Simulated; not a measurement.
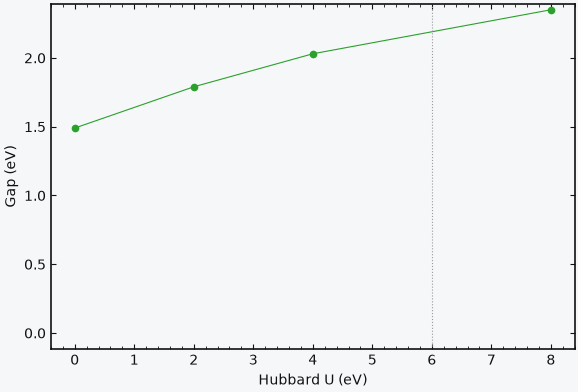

Band gap on the k mesh against U. One run is left out (dotted line).

System: CuI, space group P4/nmm, 4 atoms in the cell; a = 4.090 Å, c = 6.551 Å (tetragonal axes). A Hubbard U on Cu d is varied. Level of theory: PBEsol, all-electron LAPW, no spin polarisation, no spin-orbit coupling, 7×7×4 k mesh in the self-consistent step, Fermi-Dirac smearing of 0.05 eV.

```csv
U (eV),gap (eV)
0,1.49
2,1.79
4,2.03
8,2.35
```

### Estimate the gap at U = 6 eV.

A parabola through the gapped points gives 2.22 eV; the run gives 2.21 eV.

The gap goes from 1.49 eV at U = 0 eV to 2.35 eV at U = 8 eV. For each eV of U it grows by 0.15 eV at first and by 0.07 eV at the end.

Spin-orbit coupling is left out, which matters for I. The usual form of CuI is zincblende. U is the effective U less J, on atomic orbitals that reach past the spheres. LDA, GGA and most meta-GGA functionals understate gaps. The size of a U depends on the program's projectors, so values don't carry over to other programs.

Cost: 5 timed runs behind this (inputs of 4 atoms) took 46 to 63 s of wall time each (median 60 s), on 2 threads of Intel Xeon at 2.5 GHz (Skylake/Cascade Lake). The hosts were shared, and the program was a development build.
